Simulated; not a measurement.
# SnO2: geometry relaxation (part 1 of 2)

- system: SnO2 (12 atoms in the cell)
- method: DFT LDA, scalar-relativistic, plane waves, PAW, no spin polarisation

The structure derives from a Materials Project entry. It belongs to a series of runs on one base structure; here: all Sn atoms moved 0.2 A in one direction; relaxed back.

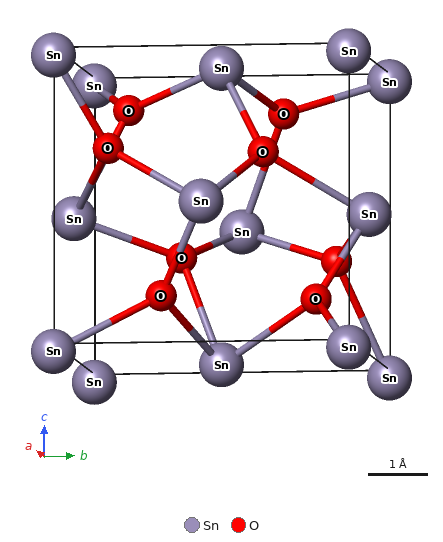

Figure 1. The starting structure (ball-and-stick view of the cell of the calculation, seen at an oblique angle).

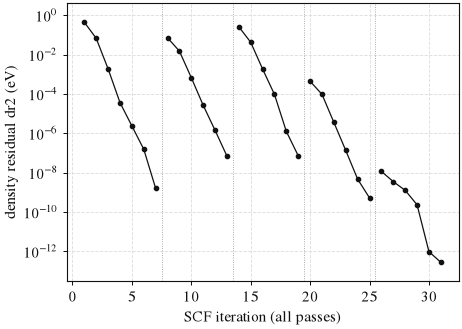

Figure 2. Convergence of the self-consistent field: density residual dr2 against the SCF iteration. The dotted lines part the SCF passes of the relaxation: geometry steps, rejected trials and re-solves on a re-selected basis. The 5 passes take 6 to 7 iterations each, 31 in all.

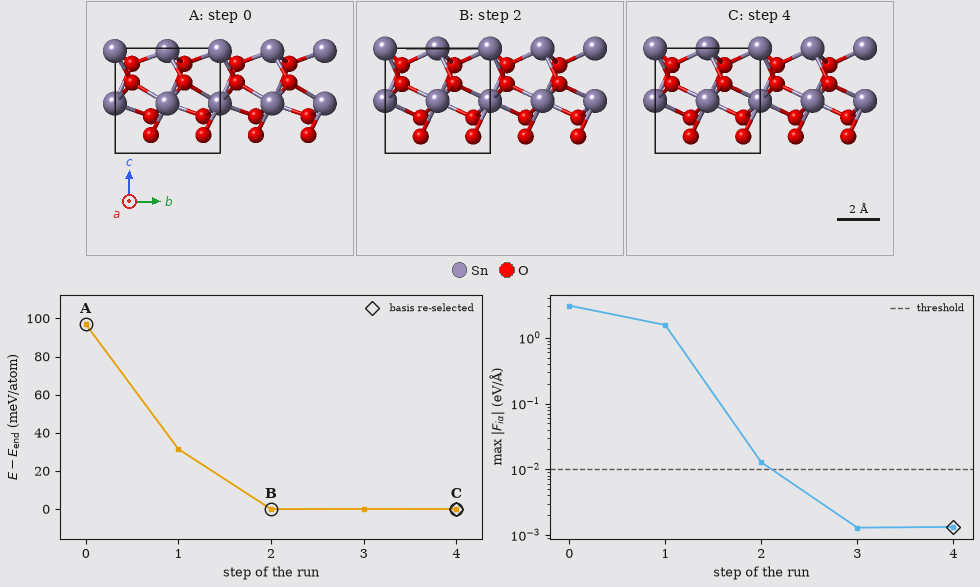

Figure 3. Frames of the relaxation (ball-and-stick view of the cell of the calculation, repeated 1 × 2 × 1, along the a axis) above the curves, on which the letters mark them (the first geometry is step 0 here and step 1 in the log).

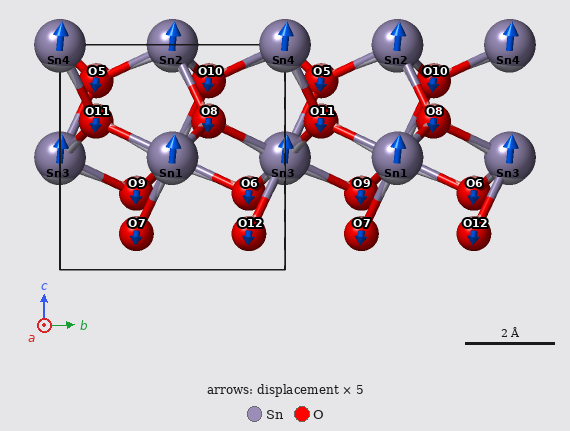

Figure 4. Start (faint) and end (solid) with the displacements as blue arrows, magnified 5 times (ball-and-stick view of the cell of the calculation, repeated 1 × 2 × 1, along the a axis). The largest moves, 0.13 Å, are those of Sn1, Sn2, Sn3 and Sn4. Largest moves by element: Sn 0.13 Å, O 0.07 Å. The cell stays as it was. Distances before and after: Sn1–O10 2.253 → 2.070 Å, Sn1–O7 1.890 → 2.070 Å, Sn4–O6 2.239 → 2.070 Å, Sn3–O5 2.235 → 2.070 Å. Among the angles that change: O5–Sn4–O12 169.3° → 180.0°, O7–Sn2–O10 170.1° → 180.0°, O5–Sn2–O12 170.5° → 180.0°. The space group (tolerance 0.01 Å) goes from P1 (No. 1) to Pa-3 (No. 205). The energy falls by 96.9 meV per atom in 3 geometry steps. The largest force component goes from 3.1 to 0.0013 eV/Å. The pressure goes from 5.27 to −0.03 GPa. A last SCF at the same geometry on a re-selected plane-wave basis shifts the energy by −0.1 meV per atom. (Atoms are counted from 1 in the order of the input.)

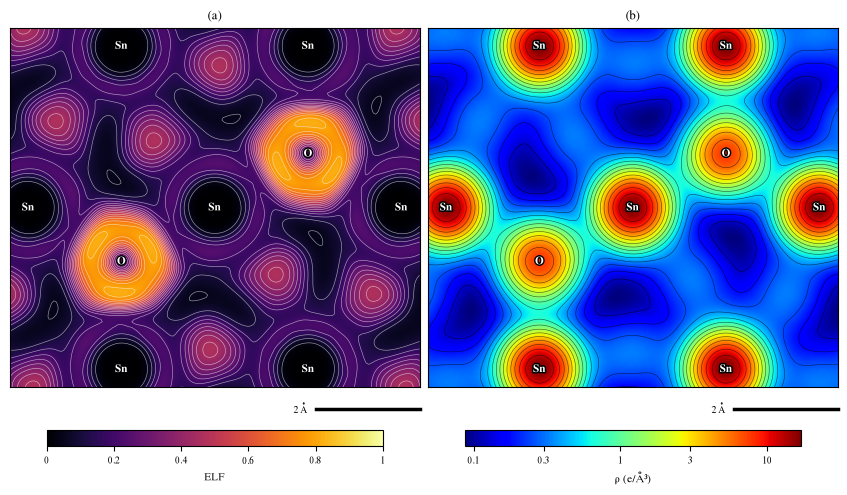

Figure 5. (a) ELF; (b) valence charge density (pseudo) on the (111) plane of the conventional cell. The section cuts through Sn and O sites. Sn–O (2.07 Å): ρ is about 0.66 e/Å³ halfway; the ELF is about 0.25 at the midpoint. Away from the nuclei the density in this plane falls to 0.09 e/Å³ at its lowest. In a PAW calculation such maps are meaningful between the atoms, not at the nuclei.

The input and output of the run follow.

## Input file
```yaml
crystal:
  lattice:
    - [5.0679172417, 0.0, 0.0]
    - [0.0, 5.0679172417, 0.0]
    - [0.0, 0.0, 5.0679172417]
  atoms:
    - { symbol: Sn, position: [-0.0033095698, 0.4974332986, 0.4740262087] }
    - { symbol: Sn, position: [0.4966904302, 0.4974332986, -0.0259737913] }
    - { symbol: Sn, position: [0.4966904302, -0.0025667014, 0.4740262087] }
    - { symbol: Sn, position: [-0.0033095698, -0.0025667014, -0.0259737913] }
    - { symbol: O, position: [0.3412951547, 0.1616429809, 0.8526272654] }
    - { symbol: O, position: [0.1620144151, 0.8409237205, 0.3526272654] }
    - { symbol: O, position: [0.8412951547, 0.3409237205, 0.1733465258] }
    - { symbol: O, position: [0.6620144151, 0.6616429809, 0.6733465258] }
    - { symbol: O, position: [0.3412951547, 0.3409237205, 0.3526272654] }
    - { symbol: O, position: [0.1620144151, 0.6616429809, 0.8526272654] }
    - { symbol: O, position: [0.8412951547, 0.1616429809, 0.6733465258] }
    - { symbol: O, position: [0.6620144151, 0.8409237205, 0.1733465258] }
basis:
  ecutwfc: 420
kpoints:
  mp_grid: { grid: [6, 6, 6] }
hamiltonian:
  xc: lda
scf:
  occupations: { method: gaussian, width: 0.05 }
output:
  forces: true
  stress: true
  eigenvalues: true
  write_density: true
  write_potential: true
  elf: true
  volumetric_format: npy
relax:
  adjacent_minimum: "off"
  f_tol: 0.01
  max_steps: 80
  cell: { stress_tol: 0.1 }
```

Run as:
```bash
dft run input.yaml --threads 2 --pin off --max-ram 5120MiB --backend cpu --events-out ev --progress --plain --runs-dir out
```

## Log
```
Engine: dft, x86_64-unknown-linux-gnu
Pseudopotentials: kind: paw
Pseudopotential: Sn, paw, valence charge 14, recommended cutoff 420 eV (normal), Sn.paw
Pseudopotential: O, paw, valence charge 6, recommended cutoff 420 eV (normal), O.paw
Functional definition: SPW92
  exchange = slater_x
  correlation = pw_c
Crystal: 12 atoms, lattice volume = 130.163 Å³
Basis set: ecut = 420 eV, 2517 PW (Γ)
Bands: 64, of which v1, the nominal top of the filled ones, is band 52 counted from 1 (51 counted from 0)
Symmetry: 1 space group operations
Space group: P1 (ITA 1), of the structure as read, at distance tolerance 5.1e-5 Å
k-points: 112 of 216 (time reversal used)
Non-local potential: Sn, projectors of the file, l = 0: 2, l = 1: 2, l = 2: 2, l = 3: 2
Non-local potential: O, projectors of the file, l = 0: 2, l = 1: 2, l = 2: 1
PAW form: soft (Blöchl's): semilocal exchange-correlation on the pseudo side does not see the compensation charge
PAW frozen core: Sn, regenerated for the run's functional, and the local potential with it (the file was generated under x = pbe(κ = 0.804, μ = 0.2195149727645171), c = pbe(β = 0.06672455060314922))
PAW frozen core: O, regenerated for the run's functional, and the local potential with it (the file was generated under x = pbe(κ = 0.804, μ = 0.2195149727645171), c = pbe(β = 0.06672455060314922))
PAW one-centre angular grid: Sn, 590 points (default); XC on 64 Gauss nodes
PAW one-centre angular grid: O, 110 points (default); XC on 64 Gauss nodes
Initial density: superposition of atomic densities (neutral atoms: chi_scale 0, normalization atom), corrected by the library's trained network
Initial wavefunctions: pseudopotential atomic-orbital guess
Functional: x = slater, c = lda
SCF iter   1: F=—  HF=-27958.835190 eV  |F-HF|=—  |Δ(HF+E_count)|=         —  Δρ=2.03e-2  dr2=4.38e-1  ethr=1.77e-3  ⟨swp⟩=6.3  Hψ=30569  notcnv=0  defer=99
preconditioner: auto → Resta (q_TF=auto, 2.628 Å⁻¹)  ε∞=4.0  [insulator: Δε(μ)=0.915 eV  Ē_g=19.238 eV  σ=0.050 eV  W_gap=1.00  n_scr=32 (ndim 8)  ℏωp=33.2 eV  f_vac=0.000  D(μ)=0.00/eV (n_scr^D=0)  ε∞_Penn≈4.0]
SCF iter   2: F=—  HF=-27958.723077 eV  |F-HF|=—  |Δ(HF+E_count)|=   1.12e-1  Δρ=7.69e-3  dr2=6.63e-2  ethr=4.21e-4  ⟨swp⟩=3.0  Hψ=11334  notcnv=0  defer=852
SCF iter   3: F=—  HF=-27958.704259 eV  |F-HF|=—  |Δ(HF+E_count)|=   1.88e-2  Δρ=1.53e-3  dr2=1.87e-3  ethr=6.38e-5  ⟨swp⟩=2.7  Hψ=11587  notcnv=0  defer=852
SCF iter   4: F=—  HF=-27958.703751 eV  |F-HF|=—  |Δ(HF+E_count)|=   5.07e-4  Δρ=2.20e-4  dr2=3.61e-5  ethr=1.79e-6  ⟨swp⟩=2.7  Hψ=12651  notcnv=0  defer=852
SCF iter   5: F=—  HF=-27958.703732 eV  |F-HF|=—  |Δ(HF+E_count)|=   1.97e-5  Δρ=6.07e-5  dr2=2.35e-6  ethr=3.47e-8  ⟨swp⟩=2.2  Hψ=11443  notcnv=0  defer=852
SCF iter   6: F=—  HF=-27958.703732 eV  |F-HF|=—  |Δ(HF+E_count)|=   6.58e-7  Δρ=1.35e-5  dr2=1.54e-7  ethr=2.26e-9  ⟨swp⟩=2.4  Hψ=11739  notcnv=0  defer=852
SCF iter   7: F=-27958.703732 eV  HF=-27958.703732 eV  |F-HF|=5.09e-10  |Δ(HF+E_count)|=   4.83e-8  Δρ=1.14e-6  dr2=1.60e-9  ethr=9.62e-11  ⟨swp⟩=15.7  Hψ=53573  notcnv=0
SCF 1 converged in 7 iterations: F = -27958.703732 eV  dr2 = 1.60e-9
  greatest PAW one-centre occupation: 0.997 electrons in one spin orbital (limit 2), on the Sn atom at site 0 (counted from 0), in its partial waves of l = 2
relax step   1: F+E_penalty+E_count = -27958.70373245 eV  Δ(F+E_penalty+E_count) = +0.000e0 eV  max|allowed force component| = 3.086e0 eV/Å  Δτ_max = 0.0000 Å  P = +5.267 GPa  Ω = 130.163 Å³  (7 SCF iters, dr2 threshold 1.00e-7 eV, accepted)
Crystal: 12 atoms, lattice volume = 129.717 Å³
Initial density: handed on by an earlier stage of this run
Initial wavefunctions: those handed on with the density
iter 1 solved again at ethr=6.70e-5 eV; its pass at ethr=3.10e-3 eV (dr2=6.97e-2 eV) is discarded
SCF iter   1: F=—  HF=-27959.514039 eV  |F-HF|=—  |Δ(HF+E_count)|=         —  Δρ=1.08e-2  dr2=7.11e-2  ethr=6.70e-5  ⟨swp⟩=2.5  Hψ=30539  notcnv=0
preconditioner: auto → Resta (q_TF=auto, 2.630 Å⁻¹)  ε∞=4.0  [insulator: Δε(μ)=1.098 eV  Ē_g=19.295 eV  σ=0.050 eV  W_gap=1.00  n_scr=32 (ndim 8)  ℏωp=33.2 eV  f_vac=0.000  D(μ)=0.00/eV (n_scr^D=0)  ε∞_Penn≈4.0]
SCF iter   2: F=—  HF=-27959.493878 eV  |F-HF|=—  |Δ(HF+E_count)|=   2.02e-2  Δρ=5.10e-3  dr2=1.49e-2  ethr=6.70e-5  ⟨swp⟩=2.3  Hψ=13450  notcnv=0
SCF iter   3: F=—  HF=-27959.490392 eV  |F-HF|=—  |Δ(HF+E_count)|=   3.49e-3  Δρ=8.63e-4  dr2=6.71e-4  ethr=1.43e-5  ⟨swp⟩=2.9  Hψ=14347  notcnv=0
SCF iter   4: F=—  HF=-27959.490272 eV  |F-HF|=—  |Δ(HF+E_count)|=   1.20e-4  Δρ=1.27e-4  dr2=2.65e-5  ethr=6.45e-7  ⟨swp⟩=2.9  Hψ=11065  notcnv=0
SCF iter   5: F=—  HF=-27959.490265 eV  |F-HF|=—  |Δ(HF+E_count)|=   6.90e-6  Δρ=2.76e-5  dr2=1.41e-6  ethr=2.55e-8  ⟨swp⟩=2.9  Hψ=14083  notcnv=0
SCF iter   6: F=-27959.490265 eV  HF=-27959.490265 eV  |F-HF|=5.44e-8  |Δ(HF+E_count)|=   2.61e-7  Δρ=8.18e-6  dr2=6.95e-8  ethr=1.15e-9  ⟨swp⟩=13.5  Hψ=56448  notcnv=0
SCF 2 converged in 6 iterations: F = -27959.490265 eV  dr2 = 6.95e-8
  greatest PAW one-centre occupation: 0.997 electrons in one spin orbital (limit 2), on the Sn atom at site 3 (counted from 0), in its partial waves of l = 2
relax step   2: F+E_penalty+E_count = -27959.49026512 eV  Δ(F+E_penalty+E_count) = -7.865e-1 eV  max|allowed force component| = 1.566e0 eV/Å  Δτ_max = 0.0599 Å  P = +1.945 GPa  Ω = 129.717 Å³  energy of the carried Pulay correction = +3.494e-3 eV  (6 SCF iters, dr2 threshold 1.20e-6 eV, accepted)
Crystal: 12 atoms, lattice volume = 129.995 Å³
iter 1 solved again at ethr=2.42e-4 eV; its pass at ethr=3.10e-3 eV (dr2=2.52e-1 eV) is discarded
SCF iter   1: F=—  HF=-27959.978596 eV  |F-HF|=—  |Δ(HF+E_count)|=         —  Δρ=2.16e-2  dr2=2.56e-1  ethr=2.42e-4  ⟨swp⟩=2.8  Hψ=36451  notcnv=0
preconditioner: auto → Resta (q_TF=auto, 2.629 Å⁻¹)  ε∞=4.0  [insulator: Δε(μ)=1.103 eV  Ē_g=19.321 eV  σ=0.050 eV  W_gap=1.00  n_scr=32 (ndim 8)  ℏωp=33.2 eV  f_vac=0.000  D(μ)=0.00/eV (n_scr^D=0)  ε∞_Penn≈4.0]
SCF iter   2: F=—  HF=-27959.880648 eV  |F-HF|=—  |Δ(HF+E_count)|=   9.79e-2  Δρ=9.51e-3  dr2=4.21e-2  ethr=2.42e-4  ⟨swp⟩=2.3  Hψ=14379  notcnv=0
SCF iter   3: F=—  HF=-27959.867839 eV  |F-HF|=—  |Δ(HF+E_count)|=   1.28e-2  Δρ=1.65e-3  dr2=1.84e-3  ethr=4.05e-5  ⟨swp⟩=2.1  Hψ=14347  notcnv=0  defer=2
SCF iter   4: F=—  HF=-27959.868019 eV  |F-HF|=—  |Δ(HF+E_count)|=   1.80e-4  Δρ=2.50e-4  dr2=9.39e-5  ethr=1.76e-6  ⟨swp⟩=3.0  Hψ=14488  notcnv=0
SCF iter   5: F=—  HF=-27959.867994 eV  |F-HF|=—  |Δ(HF+E_count)|=   2.45e-5  Δρ=3.64e-5  dr2=1.23e-6  ethr=9.03e-8  ⟨swp⟩=2.4  Hψ=11218  notcnv=0
SCF iter   6: F=-27959.867995 eV  HF=-27959.867995 eV  |F-HF|=4.53e-8  |Δ(HF+E_count)|=   5.11e-7  Δρ=8.95e-6  dr2=7.16e-8  ethr=1.15e-9  ⟨swp⟩=12.7  Hψ=57780  notcnv=0
SCF 3 converged in 6 iterations: F = -27959.867995 eV  dr2 = 7.16e-8
  greatest PAW one-centre occupation: 0.997 electrons in one spin orbital (limit 2), on the Sn atom at site 2 (counted from 0), in its partial waves of l = 2
relax step   3: F+E_penalty+E_count = -27959.86799476 eV  Δ(F+E_penalty+E_count) = -3.777e-1 eV  max|allowed force component| = 1.280e-2 eV/Å  Δτ_max = 0.1065 Å  P = +0.320 GPa  Ω = 129.995 Å³  energy of the carried Pulay correction = +1.314e-3 eV  (6 SCF iters, dr2 threshold 1.20e-6 eV, accepted)
Crystal: 12 atoms, lattice volume = 130.179 Å³
iter 1 solved again at ethr=4.13e-7 eV; its pass at ethr=3.10e-3 eV (dr2=4.29e-4 eV) is discarded
SCF iter   1: F=—  HF=-27959.867151 eV  |F-HF|=—  |Δ(HF+E_count)|=         —  Δρ=9.57e-4  dr2=4.37e-4  ethr=4.13e-7  ⟨swp⟩=2.1  Hψ=26976  notcnv=0
preconditioner: auto → Resta (q_TF=auto, 2.628 Å⁻¹)  ε∞=4.0  [insulator: Δε(μ)=1.086 eV  Ē_g=19.286 eV  σ=0.050 eV  W_gap=1.00  n_scr=32 (ndim 8)  ℏωp=33.2 eV  f_vac=0.000  D(μ)=0.00/eV (n_scr^D=0)  ε∞_Penn≈4.0]
SCF iter   2: F=—  HF=-27959.867032 eV  |F-HF|=—  |Δ(HF+E_count)|=   1.19e-4  Δρ=4.56e-4  dr2=9.48e-5  ethr=4.13e-7  ⟨swp⟩=2.7  Hψ=13107  notcnv=0
SCF iter   3: F=—  HF=-27959.867007 eV  |F-HF|=—  |Δ(HF+E_count)|=   2.52e-5  Δρ=6.20e-5  dr2=3.54e-6  ethr=9.11e-8  ⟨swp⟩=3.0  Hψ=14061  notcnv=0
iter 4 did not close the SCF: its close was put off for the readings that it lacked (scf_convergence_deferred on its scf_iter line)
SCF iter   4: F=-27959.867007 eV  HF=-27959.867007 eV  |F-HF|=4.77e-8  |Δ(HF+E_count)|=   5.31e-7  Δρ=1.06e-5  dr2=1.33e-7  ethr=3.40e-9  ⟨swp⟩=2.2  Hψ=12234  notcnv=0
iter 5 did not close the SCF: its close was put off for the readings that it lacked (scf_convergence_deferred on its scf_iter line)
SCF iter   5: F=-27959.867007 eV  HF=-27959.867007 eV  |F-HF|=1.24e-9  |Δ(HF+E_count)|=   2.08e-8  Δρ=2.02e-6  dr2=4.62e-9  ethr=1.28e-10  ⟨swp⟩=2.2  Hψ=10886  notcnv=0
SCF iter   6: F=-27959.867007 eV  HF=-27959.867007 eV  |F-HF|=3.27e-10  |Δ(HF+E_count)|=  9.46e-11  Δρ=6.85e-7  dr2=5.14e-10  ethr=4.44e-12  ⟨swp⟩=10.5  Hψ=46692  notcnv=0
SCF 4 converged in 6 iterations: F = -27959.867007 eV  dr2 = 5.14e-10
  greatest PAW one-centre occupation: 0.997 electrons in one spin orbital (limit 2), on the Sn atom at site 1 (counted from 0), in its partial waves of l = 2
relax step   4: F+E_penalty+E_count = -27959.86700657 eV  Δ(F+E_penalty+E_count) = +9.882e-4 eV  max|allowed force component| = 1.297e-3 eV/Å  Δτ_max = 0.0058 Å  P = -0.025 GPa  Ω = 130.179 Å³  energy of the carried Pulay correction = -1.194e-4 eV  (6 SCF iters, dr2 threshold 5.29e-7 eV, accepted)
Initial wavefunctions: pseudopotential atomic-orbital guess (no wavefunctions were taken with the density)
iter 1 solved again at ethr=8.13e-8 eV; its pass at ethr=3.10e-3 eV (dr2=8.46e-5 eV) is discarded
```

Time and hardware: the LDA cell relaxation behind this (12 atoms in its input) needed 8.9 min on 2 threads of Intel Xeon at 2.5 GHz (Skylake/Cascade Lake), with a peak memory of 0.91 GiB. The host was shared with other jobs. The program was a development build.
